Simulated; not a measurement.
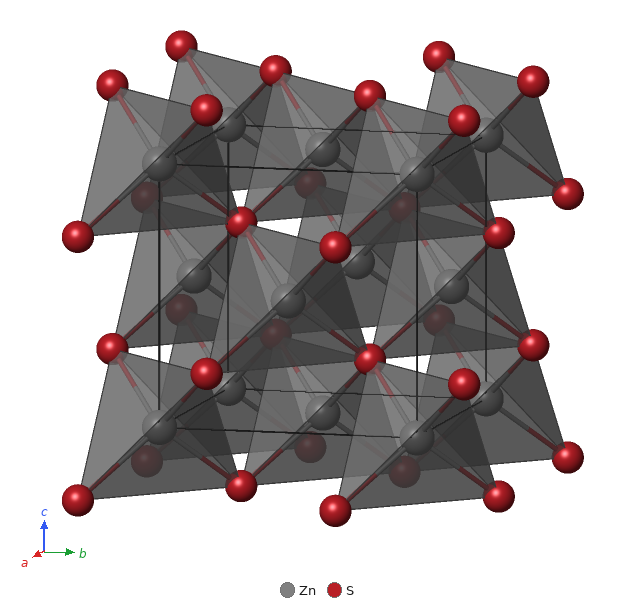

Structure drawing (polyhedral), viewed slightly off an axis. The lines enclose the conventional unit cell; boundary atoms appear with their images. Some neighbours outside the box are added.

ZnS, space group F-43m (No. 216), a = 5.26 Å, b = 5.26 Å, c = 5.26 Å, α = 90.00°, β = 90.00°, γ = 90.00°.

All computed values are from DFT PBE, scalar-relativistic, plane waves, PAW. Settings: an energy cutoff of 420 eV, k-points about 0.20 Å⁻¹ apart, no spin polarisation.

What is the electronic character?

Answer. A semiconductor at this level, with a gap of 2.47 eV on the k-mesh (the true edges may lie between mesh points, so the gap can be somewhat smaller).

It goes back to a structure as deposited in the Crystallography Open Database. It was relaxed with DFT PBE, scalar-relativistic, plane waves, PAW under a constraint or pressure on the cell, so some stress remains.

At this level of theory the cell isn't at rest (compressed, at 9 GPa), so its distances can differ from those at equilibrium, the more so the softer the solid.

The PBE cell relaxation behind this (2 atoms in its input) needed 19 s on one thread of Arm Neoverse V1, with a peak memory of 0.32 GiB. The command was `dft run input.yaml --threads 1 --pin off --max-ram 3072MiB --backend cpu --events-out ev --progress --plain --runs-dir out`. The host was shared with other jobs. The program was a development build.
